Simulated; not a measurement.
## Band-structure calculation of TaN

System: TaN (2 atoms in the cell).
Method: DFT, LDA, PAW with the program's default frozen-core files, scalar-relativistic, no spin polarisation.

The structure derives from an entry of the Crystallography Open Database. It belongs to a series of runs on one base structure; here: PAW files in place of LAPW. Figures and captions count atoms from 1; the log counts them from 0 in places.

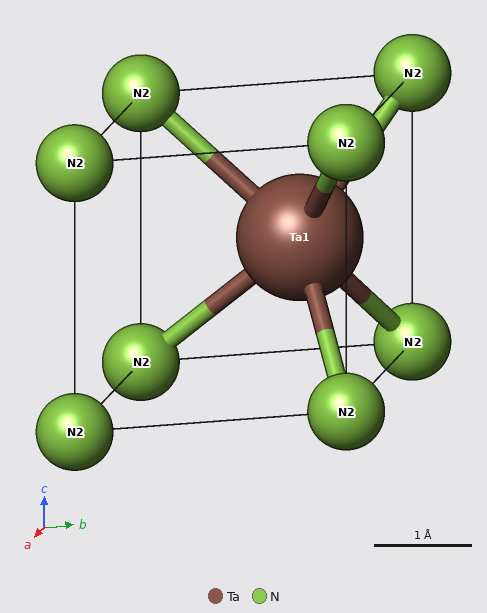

*The structure (ball-and-stick view of the cell of the calculation, seen slightly off an axis; atoms are numbered from 1 in the order of the input).*

Near neighbours in the crystal (not all of them lie inside the picture): Ta has 6 N at 2.23 Å and 8 Ta at 2.88 to 2.94 Å; N has 6 Ta at 2.23 Å.

Key numbers

- outcome: converged
- space group (tolerance 0.01 Å): P-6m2 (187)
- electrons treated: 18
- free energy: −10059.2501 eV
- Fermi energy: 19.954 eV
- pressure: −11.57 GPa
- field gradient V_zz (10²¹ V/m²): Ta 5.09, N 0.0590
- electronic character: metal
- largest force (length of the vector): under 0.001 eV/Å
- hardware: 1 thread of Intel Xeon (Sapphire Rapids), 64 GiB of memory available, shared host
- wall time: 26 s
- peak memory: 0.43 GiB

Remarks

The program warns: the field gradients leave out spin–orbit coupling. Spin–orbit coupling is left out, which matters for Ta. The cell is under a tension of 11.6 GPa at this level, so it is not at its equilibrium volume.

Input file
```yaml
crystal:
  lattice:
    - [2.9379988584, 0.0, 0.0]
    - [-1.4689994292, 2.5443816477, 0.0]
    - [0.0, 0.0, 2.883]
  atoms:
    - { symbol: Ta, position: [0.3333333333, 0.6666666667, 0.5] }
    - { symbol: "N", position: [0.0, 0.0, 0.0] }
kpoints:
  mp_grid: { grid: [12, 12, 10] }
  band_path:
    path:
      - [0.0, 0.0, 0.0]
      - [0.5, 0.0, 0.0]
      - [0.3333333333, 0.3333333333, 0.0]
      - [0.0, 0.0, 0.0]
      - [0.0, 0.0, 0.5]
      - [0.5, 0.0, 0.5]
      - [0.3333333333, 0.3333333333, 0.5]
      - [0.0, 0.0, 0.5]
      - [0.5, 0.0, 0.5]
    npoints: 14
scf:
  occupations: { method: fermi_dirac, width: 0.02 }
hamiltonian:
  xc: lda
  pseudopotentials: { kind: paw }
output:
  forces: true
  stress: true
  eigenvalues: true
  efg: { contact_densities: true }
  populations: true
  bader: true
  dos: { projected: true, de: 0.2, e_range: [-14, 8] }
  write_density: true
  write_potential: true
  elf: true
  volumetric_format: npy
```

Command:
```bash
dft run input.yaml --threads 1 --pin off --max-ram 3072MiB --backend cpu --events-out ev --progress --plain --runs-dir out
```

What the program printed
```
Ta: output.efg is read without spin–orbit coupling, which moves field gradients at and beside such atoms by some per cent and up to a factor of two; PAW files take it under magnetization.noncollinear and magnetization.spin_orbit
Engine: dft, x86_64-unknown-linux-gnu
Pseudopotentials: kind: paw
Pseudopotential: Ta, paw, valence charge 13, recommended cutoff 420 eV (normal), Ta.paw
Pseudopotential: N, paw, valence charge 5, recommended cutoff 420 eV (normal), N.paw
Functional definition: SPW92
  exchange = slater_x
  correlation = pw_c
Crystal: 2 atoms, lattice volume = 21.552 Å³
Basis set: ecut = 420 eV, 405 PW (Γ)
Bands: 13, of which v1, the nominal top of the filled ones, is band 9 counted from 1 (8 counted from 0)
Symmetry: 12 space group operations
Space group: P-6m2 (ITA 187), of the structure as read, at distance tolerance 2.8e-5 Å
k-points: 114 of 1440 (time reversal used)
Non-local potential: Ta, projectors of the file, l = 0: 3, l = 1: 2, l = 2: 2, l = 3: 1
Non-local potential: N, projectors of the file, l = 0: 2, l = 1: 2, l = 2: 1
PAW form: soft (Blöchl's): semilocal exchange-correlation on the pseudo side does not see the compensation charge
PAW frozen core: Ta, regenerated for the run's functional, and the local potential with it (the file was generated under x = pbe(κ = 0.804, μ = 0.2195149727645171), c = pbe(β = 0.06672455060314922))
PAW frozen core: N, regenerated for the run's functional, and the local potential with it (the file was generated under x = pbe(κ = 0.804, μ = 0.2195149727645171), c = pbe(β = 0.06672455060314922))
PAW one-centre angular grid: Ta, 590 points (default); XC on 64 Gauss nodes
PAW one-centre angular grid: N, 110 points (default); XC on 64 Gauss nodes
Initial density: superposition of atomic densities (neutral atoms: chi_scale 0, normalization atom), corrected by the library's trained network
Initial wavefunctions: pseudopotential atomic-orbital guess
Functional: x = slater, c = lda
SCF iter   1: F=—  HF=-10059.261611 eV  |F-HF|=—  |Δ(HF+E_count)|=         —  Δρ=1.53e-2  dr2=5.30e-2  ethr=1.77e-3  ⟨swp⟩=6.1  Hψ=7750  notcnv=0
preconditioner: auto → none  [insulator: Δε(μ)=0.157 eV  Ē_g=10.877 eV  σ=0.020 eV  W_gap=0.86  n_scr=8 (ndim 8)  ℏωp=25.3 eV  f_vac=0.000  D(μ)=0.06/eV (n_scr^D=0)  ε∞_Penn≈6.4]
SCF iter   2: F=—  HF=-10059.251675 eV  |F-HF|=—  |Δ(HF+E_count)|=   9.94e-3  Δρ=5.82e-3  dr2=7.26e-3  ethr=2.94e-4  ⟨swp⟩=2.0  Hψ=2685  notcnv=0
SCF iter   3: F=—  HF=-10059.250082 eV  |F-HF|=—  |Δ(HF+E_count)|=   1.59e-3  Δρ=7.36e-4  dr2=6.37e-5  ethr=4.03e-5  ⟨swp⟩=2.4  Hψ=2350  notcnv=0
SCF iter   4: F=—  HF=-10059.250071 eV  |F-HF|=—  |Δ(HF+E_count)|=   1.10e-5  Δρ=1.15e-4  dr2=1.31e-6  ethr=3.54e-7  ⟨swp⟩=2.6  Hψ=2319  notcnv=0
iter 5 did not close the SCF: its close was put off for the readings that it lacked (scf_convergence_deferred on its scf_iter line)
SCF iter   5: F=-10059.250071 eV  HF=-10059.250071 eV  |F-HF|=3.94e-9  |Δ(HF+E_count)|=   9.98e-8  Δρ=1.55e-5  dr2=1.69e-8  ethr=7.28e-9  ⟨swp⟩=2.8  Hψ=2138  notcnv=0
SCF iter   6: F=-10059.250071 eV  HF=-10059.250071 eV  |F-HF|=9.64e-11  |Δ(HF+E_count)|=   5.48e-9  Δρ=1.42e-6  dr2=2.42e-10  ethr=9.37e-11  ⟨swp⟩=5.5  Hψ=7963  notcnv=0
SCF 1 converged in 6 iterations: F = -10059.250071 eV  dr2 = 2.42e-10
  greatest PAW one-centre occupation: 1.000 electrons in one spin orbital (limit 2), on the Ta atom at site 0 (counted from 0), in its partial waves of l = 0
NSCF: frozen V_eff on 113 k-points
SCF converged after 6 iterations
Free energy (F): -10059.250071 eV
Harris-Foulkes:  -10059.250071 eV  (|F-HF|=9.64e-11)
Internal energy: -10059.249970 eV  (E = F + TS)
E sigma→0 (E₀):  -10059.250020 eV
Entropy (-TS):   -0.000101 eV (-0.051 meV/atom)
Fermi energy:    19.954201 eV
--- Per-component energies (eV) ---
  E_band       = -57.751073
  E_kinetic    = 499.051277
  E_local      = -609.745642  (includes V_loc(G=0)·N_el)
  E_nonlocal   = 66.732392
  E_hartree    = 203.382854
  E_xc         = -277.700330
  E_vxc        = -281.847964  (∫ρ·V_xc dr)
  E_paw        = -8267.286086  (= ΣΔE_a)
  E_vpaw       = -138.706901  (= ΣTr[D̂ρ^β])
  E_aug_tail   = 0.000191  (compensation charges beyond the density's cutoff)
  E_ewald      = -1674.023574
  E_core_change = 0.338947  (= ΣΔE_core)
  E_smearing   = -0.000101  (= −TS)
  E_closure    = 0.000000  (closes the sum)
  Σ components = -10059.250071   (vs F -10059.250071, Δ=0.00e0)
--- Forces (eV/Å), atoms counted from 1 ---
  atom   1  Ta     0.00000000     0.00000000     0.00000000
  atom   2  N      0.00000000     0.00000000     0.00000000
  max |Σ_I F_I| component: 1.11e-16 eV/Å
--- Stress (GPa, compression-positive) ---
      -11.049295       0.000000       0.000000
        0.000000     -11.049295       0.000000
        0.000000       0.000000     -12.619382
  P = ⅓ Tr σ = -11.5727 GPa (-115.727 kbar)
--- PAW observables at the nuclei: V_zz in 10²¹ V/m², potentials from the cell's mean, atoms counted from 1 ---
  atom   1  Ta V_zz =    +5.085618   η = 0.0000   by run symmetry: allowed
            electrostatic potential = -14501.243698 V   contact ρ = 8123651.611823 e/Å³
  atom   2  N  V_zz =    +0.058952   η = 0.0000   by run symmetry: allowed
            electrostatic potential = -529.173250 V   contact ρ = 1390.372019 e/Å³
--- Band table (eV; the first three rows and the last of 114) ---
  k-point 0: bands = ["-48.5303", "-14.8742", "-14.6119", "-14.6119", "2.3159", "15.3072", "15.3072", "15.6695", "16.9620", "22.1754", "23.4236", "23.4236", "23.7962"]
  k-point 1: bands = ["-48.5254", "-14.9698", "-14.6042", "-14.6042", "2.5240", "14.9621", "15.3892", "15.3892", "17.5525", "22.3163", "22.3163", "22.5278", "24.5361"]
  k-point 2: bands = ["-48.5127", "-15.2127", "-14.5839", "-14.5839", "3.0950", "13.6321", "15.6068", "15.6068", "18.7653", "21.1103", "21.1103", "23.3887", "24.6728"]
  k-point 113: bands = ["-48.3952", "-15.5077", "-15.2320", "-15.1612", "4.3933", "11.6394", "13.3335", "16.0043", "19.5323", "24.3218", "24.8992", "26.5422", "27.3677"]
--- Löwdin populations: 2 sites ---
  site symbol       q [e]
     0     Ta     12.2605
     1      N      5.6534
  spilling = 0.004787 (of n_electrons = 18.000000)
--- Bader charges: 2 sites ---
  site symbol  charge [e]  shift [e]
     0     Ta      1.5563     0.0020
     1      N     -1.5563     0.0020
  estimated error of the sums over rays = 4.3e-4 e
```

File dos.tsv
```
# E-E_F[eV]	g_bin_mean(E)[states/eV]	N(E)
# format = dft-dos/2
# fermi_ev = 19.954201
# fermi_mp_grid = 12 12 10
# fermi_mp_shift = 0 0 0
# tetrahedron_fermi_ev = 19.865640
# g_bin_mean(E): the states in a bin one row spacing wide, centred on E, divided by that spacing. States that the method places at a single energy (under output.dos.method: tetrahedron, those of a tetrahedron whose four corners have one energy) are counted whole in the row whose bin holds that energy (on the edge of two bins, in the lower row). The sum of g_bin_mean over a run of rows, times the row spacing, is the number of states from half a spacing under the first of them to half a spacing over the last (a plain sum, not the trapezoid rule).
-14.000000	0.000000e0	1.000000e1
-13.800000	0.000000e0	1.000000e1
-13.600000	0.000000e0	1.000000e1
-13.400000	0.000000e0	1.000000e1
-13.200000	0.000000e0	1.000000e1
-13.000000	0.000000e0	1.000000e1
-12.800000	0.000000e0	1.000000e1
-12.600000	0.000000e0	1.000000e1
-12.400000	0.000000e0	1.000000e1
-12.200000	0.000000e0	1.000000e1
-12.000000	0.000000e0	1.000000e1
-11.800000	0.000000e0	1.000000e1
-11.600000	0.000000e0	1.000000e1
-11.400000	0.000000e0	1.000000e1
-11.200000	0.000000e0	1.000000e1
-11.000000	0.000000e0	1.000000e1
-10.800000	0.000000e0	1.000000e1
-10.600000	0.000000e0	1.000000e1
-10.400000	0.000000e0	1.000000e1
-10.200000	0.000000e0	1.000000e1
-10.000000	0.000000e0	1.000000e1
-9.800000	0.000000e0	1.000000e1
-9.600000	0.000000e0	1.000000e1
-9.400000	9.677814e-4	1.000000e1
-9.200000	1.716494e-2	1.000129e1
-9.000000	4.093473e-2	1.000709e1
-8.800000	6.312594e-2	1.001769e1
-8.600000	8.199761e-2	1.003218e1
-8.400000	1.133790e-1	1.005043e1
-8.200000	5.670992e-1	1.010763e1
-8.000000	9.598969e-1	1.026492e1
-7.800000	1.478653e0	1.049886e1
-7.600000	2.169066e0	1.087197e1
-7.400000	1.757234e0	1.129471e1
-7.200000	9.649549e-1	1.156286e1
-7.000000	5.133443e-1	1.169303e1
-6.800000	8.168805e-1	1.182045e1
-6.600000	8.214817e-1	1.199626e1
-6.400000	8.441432e-1	1.215215e1
-6.200000	9.320696e-1	1.233552e1
-6.000000	9.444116e-1	1.252146e1
-5.800000	1.118394e0	1.272021e1
-5.600000	1.615224e0	1.298564e1
-5.400000	1.663690e0	1.333398e1
-5.200000	1.581254e0	1.366311e1
-5.000000	1.801869e0	1.399194e1
-4.800000	1.892152e0	1.435907e1
-4.600000	1.927345e0	1.474473e1
-4.400000	1.901135e0	1.513377e1
-4.200000	1.861299e0	1.553627e1
-4.000000	1.091112e0	1.582504e1
-3.800000	3.472356e-1	1.595248e1
-3.600000	1.142942e-1	1.599303e1
-3.400000	4.973786e-2	1.600435e1
-3.200000	1.312609e-1	1.601983e1
-3.000000	2.993009e-1	1.606260e1
-2.800000	4.315564e-1	1.613665e1
-2.600000	4.551624e-1	1.622934e1
-2.400000	4.578258e-1	1.631832e1
-2.200000	5.092704e-1	1.641498e1
-2.000000	5.917576e-1	1.652280e1
-1.800000	9.107770e-1	1.665976e1
-1.600000	1.689272e0	1.695885e1
-1.400000	1.125747e0	1.722499e1
-1.200000	9.283666e-1	1.742698e1
-1.000000	8.912050e-1	1.760543e1
-0.800000	8.410491e-1	1.778191e1
-0.600000	5.883811e-1	1.794352e1
-0.400000	7.155860e-2	1.799014e1
-0.200000	2.421640e-2	1.799761e1
0.000000	5.944400e-2	1.800422e1
0.200000	8.283583e-2	1.801887e1
0.400000	1.158834e-1	1.803898e1
0.600000	1.452004e-1	1.806533e1
0.800000	1.714041e-1	1.809646e1
1.000000	2.415711e-1	1.813536e1
1.200000	5.990244e-1	1.821108e1
1.400000	8.232852e-1	1.836271e1
1.600000	9.135994e-1	1.853608e1
1.800000	9.865668e-1	1.872628e1
2.000000	1.098829e0	1.893503e1
2.200000	1.164864e0	1.916231e1
2.400000	1.255280e0	1.940347e1
2.600000	1.444503e0	1.966452e1
2.800000	1.622769e0	1.997841e1
3.000000	1.671813e0	2.032054e1
3.200000	1.460140e0	2.062680e1
3.400000	1.471880e0	2.091699e1
3.600000	1.503685e0	2.121278e1
3.800000	1.686788e0	2.152883e1
4.000000	1.965170e0	2.189744e1
4.200000	1.987156e0	2.229816e1
4.400000	2.313601e0	2.270389e1
4.600000	1.991279e0	2.317144e1
4.800000	1.563900e0	2.351913e1
5.000000	1.429646e0	2.381401e1
5.200000	1.272752e0	2.408494e1
5.400000	1.234225e0	2.433064e1
5.600000	1.248378e0	2.457890e1
5.800000	1.284746e0	2.483294e1
6.000000	1.225938e0	2.508592e1
6.200000	1.295961e0	2.534231e1
6.400000	8.812661e-1	2.556140e1
6.600000	6.919588e-1	2.571451e1
6.800000	6.153049e-1	2.584175e1
7.000000	3.591212e-1	2.594882e1
7.200000	1.151326e-1	2.599138e1
7.400000	6.847823e-3	2.600000e1
7.600000	0.000000e0	2.600000e1
7.800000	0.000000e0	2.600000e1
8.000000	0.000000e0	2.600000e1
```

File rho_z.tsv
```
# z_ang	rho[e/angstrom^3]
# format = dft-planar-average/11
# lattice	2.937998858	0.000000000	0.000000000
# lattice	-1.468999429	2.544381648	0.000000000
# lattice	0.000000000	0.000000000	2.883000000
# sites	2
# site	73	0.000000000	1.696254432	1.441500000
# site	7	0.000000000	-0.000000000	0.000000000
0.000000	7.719559e-1
0.144150	7.485874e-1
0.288300	6.798085e-1
0.432450	5.900729e-1
0.576600	5.450693e-1
0.720750	6.022900e-1
0.864900	7.620665e-1
1.009050	9.719123e-1
1.153200	1.155257e0
1.297350	1.263171e0
1.441500	1.295710e0
1.585650	1.263171e0
1.729800	1.155257e0
1.873950	9.719123e-1
2.018100	7.620665e-1
2.162250	6.022900e-1
2.306400	5.450693e-1
2.450550	5.900729e-1
2.594700	6.798085e-1
2.738850	7.485874e-1
```

File v_z.tsv
```
# z_ang	v_es[eV]	v_tot[eV]
# format = dft-planar-average/11
# xc	lda
# density_cutoff_ev	1680
# datasets	Ta=:simpson_from_first_knot:soft:shift=-2157381	N=:simpson_from_first_knot:soft:shift=-528844
# lattice	2.937998858	0.000000000	0.000000000
# lattice	-1.468999429	2.544381648	0.000000000
# lattice	0.000000000	0.000000000	2.883000000
# sites	2
# site	73	0.000000000	1.696254432	1.441500000
# site	7	0.000000000	-0.000000000	0.000000000
0.000000	1.041900e1	-2.473076e0
0.144150	1.084429e1	-2.001214e0
0.288300	1.189204e1	-8.346197e-1
0.432450	1.277834e1	1.603188e-1
0.576600	1.268052e1	1.780133e-2
0.720750	1.113130e1	-1.867572e0
0.864900	8.215569e0	-5.427876e0
1.009050	4.795653e0	-9.650173e0
1.153200	1.634562e0	-1.354548e1
1.297350	-6.095734e-1	-1.627811e1
1.441500	-1.416243e0	-1.725195e1
1.585650	-6.095734e-1	-1.627811e1
1.729800	1.634562e0	-1.354548e1
1.873950	4.795653e0	-9.650173e0
2.018100	8.215569e0	-5.427876e0
2.162250	1.113130e1	-1.867572e0
2.306400	1.268052e1	1.780133e-2
2.450550	1.277834e1	1.603188e-1
2.594700	1.189204e1	-8.346197e-1
2.738850	1.084429e1	-2.001214e0
```

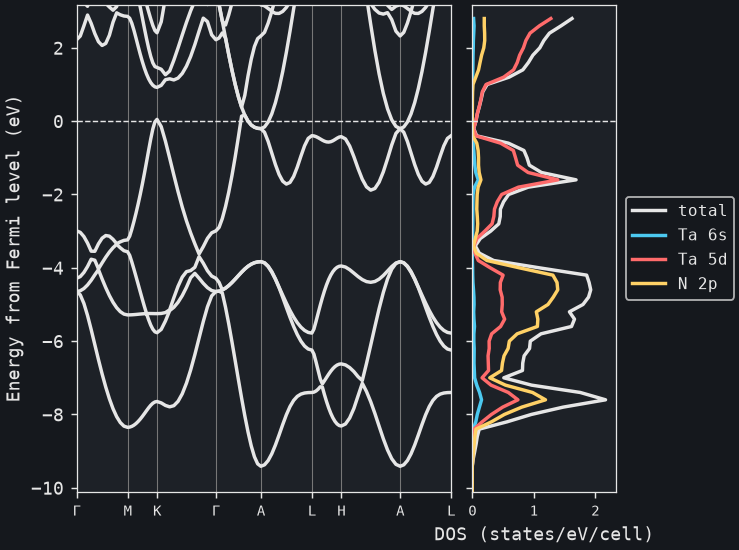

*Band structure along Γ–M–K–Γ–A–L–H–A–L and density of states (projected on Löwdin-orthogonalised atomic shells), with energies from the Fermi level.*

Bands cross the Fermi level: a metal at this level of theory.

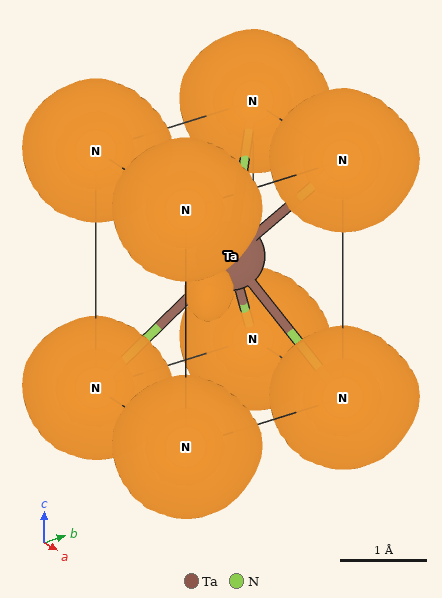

*Isosurface of the electron localisation function at 0.7 (orange), seen slightly off an axis. Only the valence region is drawn (cores and ρ < 0.01 e/Å³ removed). Sticks mark near contacts. The outline is the cell set on symmetry axes.*

Values along the shortest contacts: Ta–N (2.23 Å): the ELF is about 0.20 at the midpoint. Ta–Ta (2.88 Å): the ELF is about 0.25 at the midpoint. Core electrons are frozen (PAW), so the fields are smoothed inside the atomic spheres.

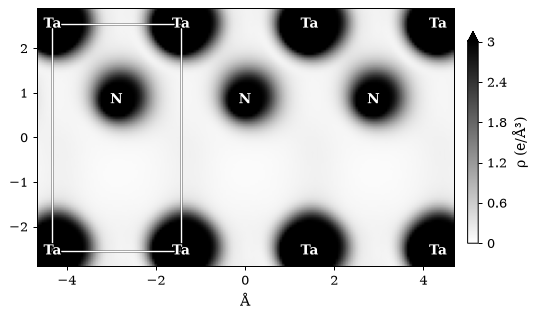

*Valence charge density (pseudo) on the (110) plane of the conventional cell.*

The section cuts through Ta and N sites. Ta–N (2.23 Å): ρ is about 0.55 e/Å³ halfway. Ta–Ta (2.88 Å): ρ at the midpoint is about 0.29 e/Å³. Away from the nuclei the density in this plane falls to 0.09 e/Å³ at its lowest.
